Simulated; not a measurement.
## Electronic structure of FeSn$_{23}$S$_{24}$ (cell with a defect) in real space

Input

```
crystal:
  lattice:
    - [0.0, 11.8313386577, 0.0]
    - [-6.1759984233, 5.9156693289, 8.241184331]
    - [6.1759984233, 5.9156693289, 8.241184331]
  atoms:
    - { symbol: Fe, position: [1.0017359094, 0.8541666667, 0.5208333333], spin: 2.0 }
    - { symbol: Sn, position: [0.1901363383, 0.9407985066, 0.9299653167] }
    - { symbol: Sn, position: [0.6859001617, 0.4450346833, 0.4342014934] }
    - { symbol: Sn, position: [0.4392174055, 0.6762307964, 0.6987692036] }
    - { symbol: Sn, position: [0.1901363383, 0.2632986501, 0.6074651733] }
    - { symbol: Sn, position: [0.9370135402, 0.5246163881, 0.8503836119] }
    - { symbol: Sn, position: [0.6859001617, 0.7675348267, 0.1117013499] }
    - { symbol: Sn, position: [0.1696118143, 0.6210269763, 0.287693643] }
    - { symbol: Sn, position: [0.4392174055, 0.032102537, 0.342897463] }
    - { symbol: Sn, position: [0.7033324336, 0.087306357, 0.7539730237] }
    - { symbol: Sn, position: [0.4367724509, 0.3541666667, 0.0208333333] }
    - { symbol: Sn, position: [0.9370135402, 0.1837169452, 0.1912830548] }
    - { symbol: Sn, position: [0.8024463407, 0.7334989049, 0.4001655715] }
    - { symbol: Sn, position: [0.063477927, 0.807261194, 0.8112978417] }
    - { symbol: Sn, position: [0.5529487442, 0.319880777, 0.3116259748] }
    - { symbol: Sn, position: [0.3070369627, 0.5637021583, 0.567738806] }
    - { symbol: Sn, position: [0.063477927, 0.1446311751, 0.4739278606] }
    - { symbol: Sn, position: [0.809455496, 0.3884525563, 0.7300406919] }
    - { symbol: Sn, position: [0.5529487442, 0.6449593081, 0.9865474437] }
    - { symbol: Sn, position: [0.0553780173, 0.4825754183, 0.149242085] }
    - { symbol: Sn, position: [0.3070369627, 0.9010721394, 0.2303688249] }
    - { symbol: Sn, position: [0.5611108171, 0.9748344285, 0.6415010951] }
    - { symbol: Sn, position: [0.3121955207, 0.225757915, 0.8924245817] }
    - { symbol: Sn, position: [0.809455496, 0.0633740252, 0.055119223] }
    - { symbol: S, position: [0.1936581372, 0.8541666667, 0.5208333333] }
    - { symbol: S, position: [0.4009564632, 0.937766469, 0.9472925031] }
    - { symbol: S, position: [0.9110154353, 0.4277074969, 0.437233531] }
    - { symbol: S, position: [0.657939586, 0.6983068474, 0.6766931526] }
    - { symbol: S, position: [0.4009564632, 0.2806258365, 0.6044331357] }
    - { symbol: S, position: [0.1582757241, 0.5252031206, 0.8497968794] }
    - { symbol: S, position: [0.9110154353, 0.7705668643, 0.0943741635] }
    - { symbol: S, position: [0.4118974632, 0.5994933865, 0.2661600532] }
    - { symbol: S, position: [0.657939586, 0.0100264859, 0.3649735141] }
    - { symbol: S, position: [0.9025509028, 0.1088399468, 0.7755066135] }
    - { symbol: S, position: [0.6572088356, 0.3541666667, 0.0208333333] }
    - { symbol: S, position: [0.1582757241, 0.1831302127, 0.1918697873] }
    - { symbol: S, position: [0.5973798462, 0.717974884, 0.3846415507] }
    - { symbol: S, position: [0.860569673, 0.8204345361, 0.7688687997] }
    - { symbol: S, position: [0.3389385564, 0.3053792099, 0.3148184839] }
    - { symbol: S, position: [0.0748730088, 0.6061312003, 0.5545654639] }
    - { symbol: S, position: [0.860569673, 0.102202133, 0.4871012028] }
    - { symbol: S, position: [0.5841362502, 0.4029541235, 0.7268481827] }
    - { symbol: S, position: [0.3389385564, 0.6481518173, 0.9720458765] }
    - { symbol: S, position: [0.8411757423, 0.4759622669, 0.1426289336] }
    - { symbol: S, position: [0.0748730088, 0.8878987972, 0.272797867] }
    - { symbol: S, position: [0.3249962809, 0.9903584493, 0.657025116] }
    - { symbol: S, position: [0.0847669428, 0.2323710664, 0.8990377331] }
    - { symbol: S, position: [0.5841362502, 0.0601815161, 0.0696207901] }
  host:
    lattice:
      - [2.0586661411, -5.9156693289, 0.0]
      - [2.0586661411, 5.9156693289, 0.0]
      - [0.0, 0.0, 4.1205921655]
    atoms:
      - { symbol: Sn, position: [0.871439601, 0.128560399, 0.75] }
      - { symbol: Sn, position: [0.128560399, 0.871439601, 0.25] }
      - { symbol: S, position: [0.6516956409, 0.3483043591, 0.75] }
      - { symbol: S, position: [0.3483043591, 0.6516956409, 0.25] }
basis:
  ecutwfc: 420
  xc_grid: 2
kpoints:
  mp_grid: { grid: [2, 2, 2], shift: [0.0, 0.0, 0.0] }
hamiltonian:
  xc: pbe
scf:
  occupations: { method: gaussian, width: 0.02 }
output:
  forces: true
  stress: false
  eigenvalues: true
  populations: true
  charged_corrections: { defect_position: [0.9410604, 0.85416667, 0.52083333] }
  write_density: true
  write_potential: true
  elf: true
  volumetric_format: npy
magnetization:
  spin_polarized: true
relax:
  adjacent_minimum: "off"
  f_tol: 0.025
  max_steps: 45
```

Run with:

```sh
dft run input.yaml --threads 4 --pin off --max-ram 10240MiB --backend cpu --events-out ev --progress --plain --runs-dir out
```

Spin-polarised.

Level of theory: DFT PBE, scalar-relativistic, plane waves, PAW.

The density is the valence pseudo-density of a PAW calculation; it isn't the true density close to the nuclei.

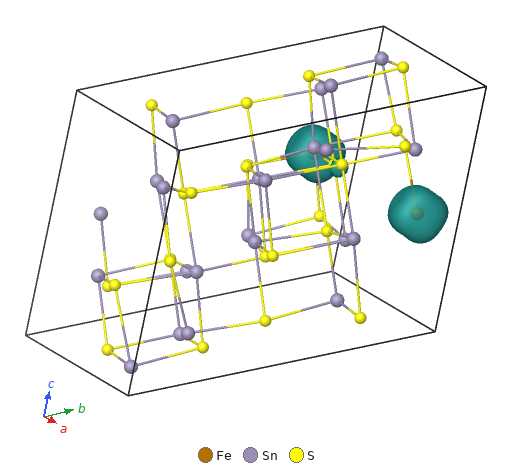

Figure 1. Isosurface of the spin density at +0.06 e/Å³ (teal), seen slightly off an axis. Sticks mark near contacts.

Which atoms carry the moments, and with what signs?

The largest spin moments sit on Fe: +3.2 μB in one cell of 48 atoms, with smaller moments on other sites: S (up to +0.13 μB): a single local moment. The cell of the calculation (48 atoms) carries 4.2 μB of net spin moment.

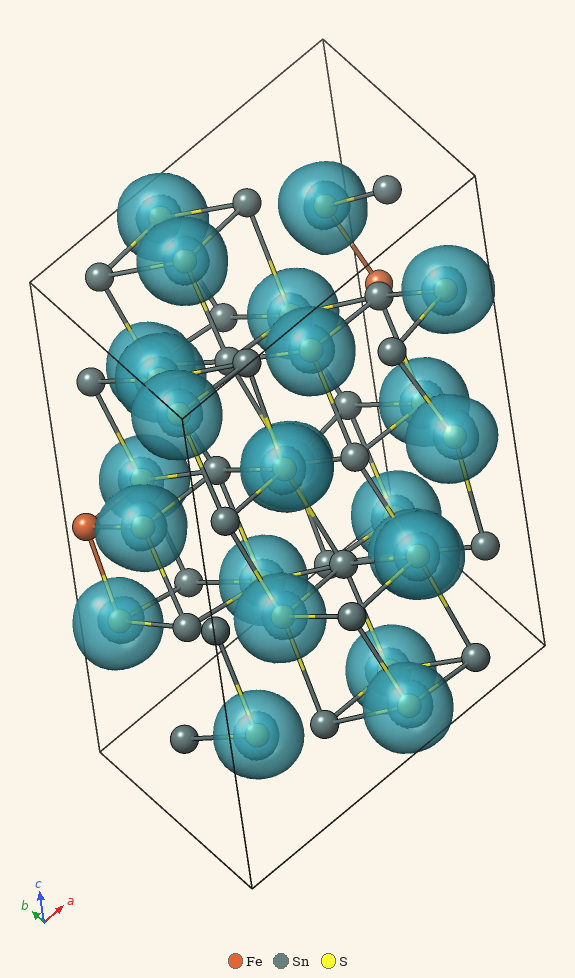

Figure 2. Isosurface of the ELF at 0.75 (cyan), seen slightly off an axis. Only the valence region is drawn (cores and ρ < 0.01 e/Å³ removed). Sticks mark near contacts.

What do the ELF domains correspond to?

At this value the surface marks out 24 regions wrapped around S (the valence shell of each), counted in one cell of 48 atoms. Any copies at cell faces, edges or corners count once. Profiles from the grid: Fe–S (2.27 Å): the ELF peaks at about 0.85 in the valence shell of S, 0.8 Å from its nucleus, and is about 0.50 at the midpoint. Sn–S (2.58 Å): the ELF peaks at about 0.85 in the valence shell of S, 0.8 Å from its nucleus, and is about 0.50 at the midpoint.

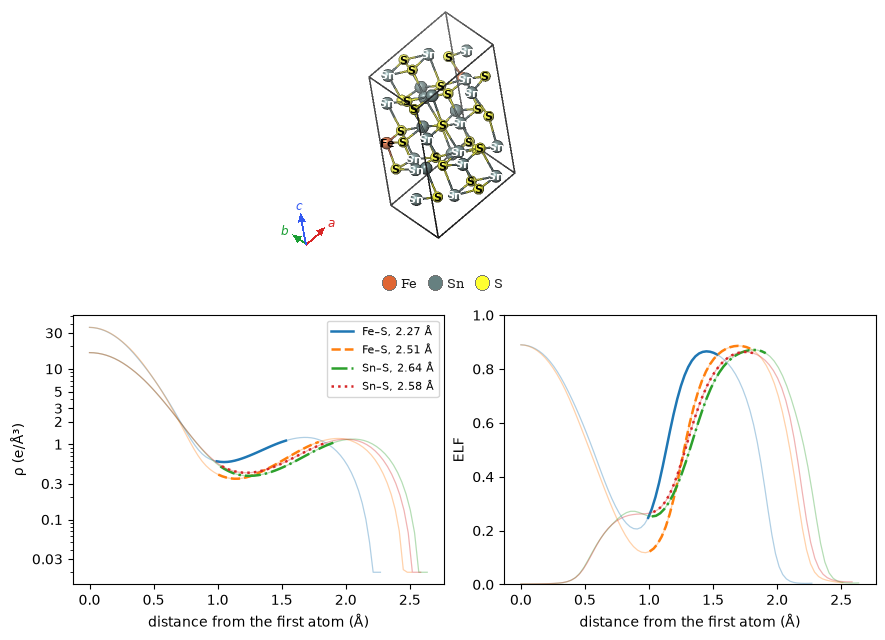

Figure 3. Valence charge density (pseudo) and ELF along straight lines between neighbouring atoms. Thin, pale parts lie inside the atomic spheres. The structure is drawn too.

Compare the contacts.

Fe–S (2.27 Å): ρ is about 0.61 e/Å³ halfway; the ELF peaks at about 0.85 in the valence shell of S, 0.8 Å from its nucleus, and is about 0.50 at the midpoint.
Fe–S (2.51 Å): the density is about 0.38 e/Å³ at the midpoint; the ELF peaks at about 0.90 in the valence shell of S, 0.8 Å from its nucleus, and is about 0.45 at the midpoint.
Sn–S (2.64 Å): ρ at the midpoint is about 0.39 e/Å³; the ELF peaks at about 0.85 in the valence shell of S, 0.8 Å from its nucleus, and is about 0.50 at the midpoint.
Sn–S (2.58 Å): ρ is about 0.43 e/Å³ halfway; the ELF peaks at about 0.85 in the valence shell of S, 0.8 Å from its nucleus, and is about 0.50 at the midpoint.

Metal or insulator at this level of theory?

It is gapless in this calculation (a metal or semimetal).

The PBE relaxation behind this (48 atoms in its input) needed 5 min of wall time on 4 threads of Arm Neoverse V2, with a peak memory of 7.6 GiB. The machine was shared with other jobs. The program was a development build.
